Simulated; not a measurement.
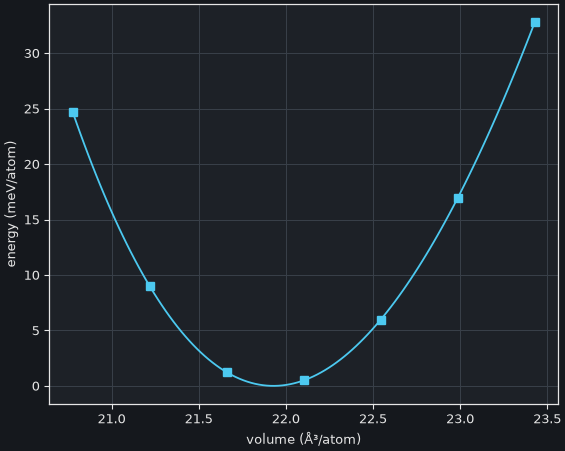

The picture above shows the energy against volume for Sn₂Pt, space group Fm-3m (No. 225).

Starting cell:
```
Pt Sn
1.0
     0.00000    3.21250    3.21250
     3.21250    0.00000    3.21250
     3.21250    3.21250    0.00000
Pt Sn
1 2
Direct
  0.00000 0.00000 0.00000
  0.75000 0.75000 0.75000
  0.25000 0.25000 0.25000
```

Calculation: plane-wave DFT, no spin polarisation; energies at scaled volumes of the given cell, shape and fractions fixed, counted from the fit's minimum, third-order Birch-Murnaghan fit. Level: LDA.

k mesh 7×7×7; occupations Fermi–Dirac; smearing width 0.05 eV; potentials built-in PAW; wave cutoff 420 eV; density cutoff 1680 eV.

This calculation gives: equilibrium volume 21.93 Å³/atom and bulk modulus 117 GPa.

Now the level changes from LDA to r2SCAN. The second calculation uses wave cutoff 500.0 eV. Predict the effect.

The equilibrium volume rises from 21.93 to 22.73 Å³/atom (+3.6 %) and the bulk modulus falls from 117 to 109 GPa (−6.8 %).

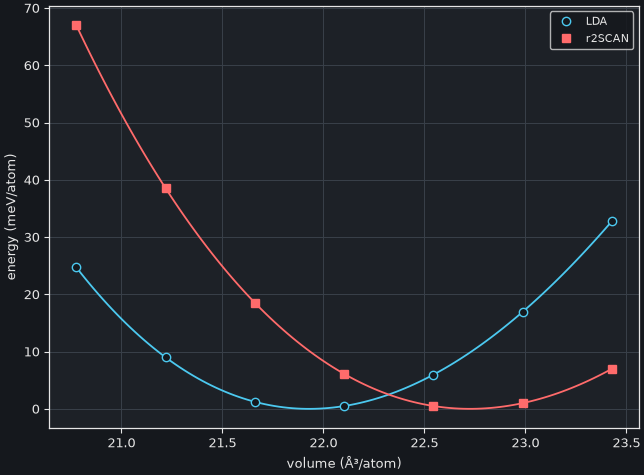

The two results together.

For both, limits of the calculation: spin-orbit coupling left out, heavy elements.

V0 and the bulk modulus come from third-order Birch–Murnaghan fits.

Wall-clock times with 3 atoms in the input: LDA single point (7 runs), 1 to 1.6 s each; r2SCAN single point (7 runs), 2.7 to 3.5 s each; LDA equation of state, 8.7 s; r2SCAN equation of state, 21 s. They ran on 2 threads of Arm Neoverse V2. The times give a sense of scale, and aren't a controlled comparison. The hosts were shared, and the program was a development build.
